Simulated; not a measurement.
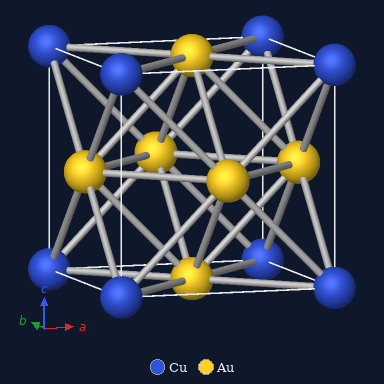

System: CuAu₃, space group Pm-3m (No. 221). The picture shows the cell.

Structure:
```
CELL_PARAMETERS angstrom
3.93797 0.00000 0.00000
0.00000 3.93797 0.00000
0.00000 0.00000 3.93797
ATOMIC_POSITIONS crystal
Cu 0.00000 0.00000 0.00000
Au 0.00000 0.50000 0.50000
Au 0.50000 0.00000 0.50000
Au 0.50000 0.50000 0.00000
```

One of the inputs:
```
crystal:
  lattice:
    - [3.9379714473, 0.0, 0.0]
    - [0.0, 3.9379714473, 0.0]
    - [0.0, 0.0, 3.9379714473]
  atoms:
    - { symbol: Cu, position: [0.0, 0.0, 0.0] }
    - { symbol: Au, position: [0.0, 0.5, 0.5] }
    - { symbol: Au, position: [0.5, 0.0, 0.5] }
    - { symbol: Au, position: [0.5, 0.5, 0.0] }
basis:
  ecutwfc: 420
kpoints:
  mp_grid: { grid: [10, 10, 10] }
hamiltonian:
  xc: lda
scf:
  occupations: { method: fermi_dirac, width: 0.15 }
output:
  eigenvalues: true
phonons:
  method: dfpt
  eigenvectors: true
```

Launched with:
```bash
dft run input.yaml --threads 1 --pin off --max-ram 3072MiB --backend cpu --events-out ev --progress --plain --runs-dir out
```

Method: mode Grüneisen parameters, minus d ln(frequency) over d ln(volume), from cells at 0.98 and 1.02 times the rest volume with shape and atoms relaxed, modes matched by rank; plane waves with PAW datasets, Γ-centred k mesh. Level: LDA, no spin polarisation.

- wave cutoff: 420 eV
- k mesh: 10×10×10
- occupations: Fermi–Dirac
- smearing width: 0.15 eV
- phonon method: linear response
- q mesh: 1×1×1

Predict the mode Grüneisen parameters against frequency.

They run from 2.79 to 3.44; none is negative, so every mode shown stiffens under compression.

```csv
at,frequency (cm⁻¹),γ
(0 0 0),89.3,3.00
(0 0 0),89.3,3.00
(0 0 0),89.3,3.00
(0 0 0),116.1,3.44
(0 0 0),116.1,3.44
(0 0 0),116.1,3.44
(0 0 0),174.1,2.79
(0 0 0),174.1,2.79
(0 0 0),174.1,2.79
```

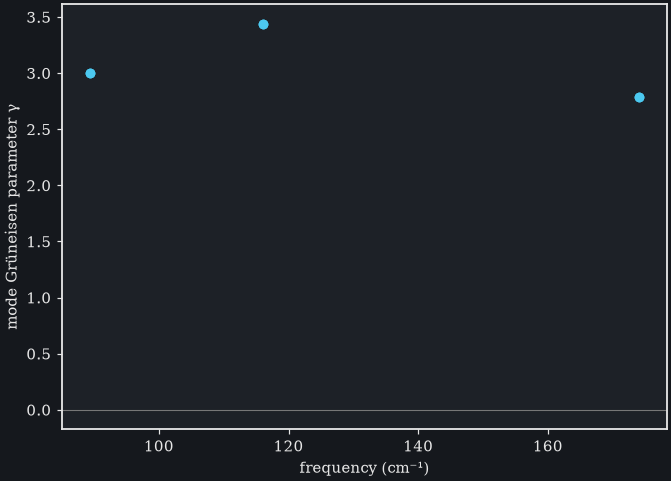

Caveats: metal sensitive to the k mesh.

Wall times: LDA single point (2 runs, 4 atoms), 8.4 to 8.8 s each; LDA cell relaxation (4 atoms), 36 s; LDA phonon run (3 runs), 4.4 to 4.9 min each. They ran on one thread of Arm Neoverse V1 or Arm Neoverse V2. This isn't a like-for-like benchmark. The hosts were shared with other jobs. The program was a development build.
